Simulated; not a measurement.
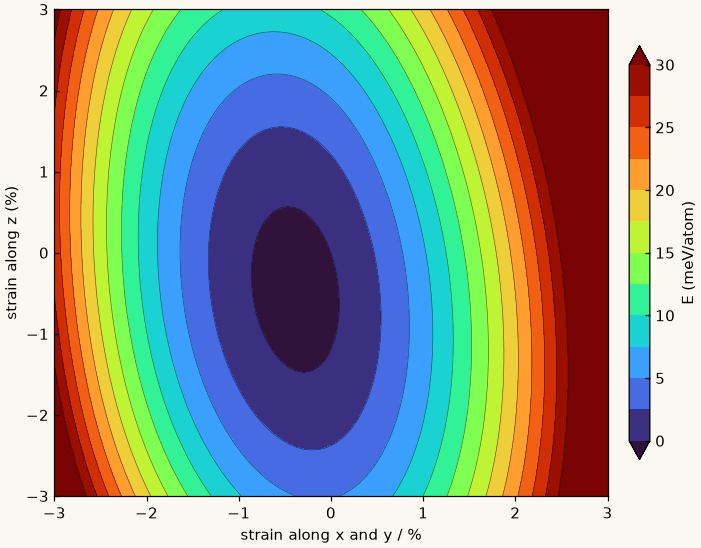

Energy landscape of Al2O3 (P-6m2, No. 187; 5 atoms in the cell). The cell is strained homogeneously, by one strain along x and y and another along z, with fractional coordinates fixed (x along [1 0 0], z along [0 0 1] of the conventional cell). The first coordinate is: strain along x and y; the second: strain along z. Grid: 5 × 5 points. Energies are in meV/atom, from the lowest grid point. The reference cell is the one listed in the database, not relaxed at this level. All numbers below come from DFT PBE+D3(BJ), scalar-relativistic, plane waves, PAW. Settings: cutoff 420 eV, k-mesh 12×12×4 in the order of the run's cell vectors, gaussian smearing 0.05 eV, no spin polarisation.

Drawn: filled contours, one colour for all values above the top of the scale. Between grid points the surface is interpolated. 

### Describe this landscape.

The lowest grid point is at strain along x and y = 0.0 %, strain along z = 0.0 %. The bottom of the well lies between grid points, at about strain along x and y = −0.4 %, strain along z = −0.5 %, about 0.9 meV/atom lower on the interpolated surface. It is the only kind of minimum in the scanned range. The highest grid point, strain along x and y = 3.0 %, strain along z = 3.0 %, lies 56.4 meV/atom above the lowest. Round the minimum the valley is somewhat tilted: raising strain along x and y shifts the best value of strain along z downwards (coupling k₁₂/√(k₁₁k₂₂) about 0.2). The gap on the k-mesh is 4.8 eV at the lowest point and runs from 4.0 to 5.6 eV over the map.
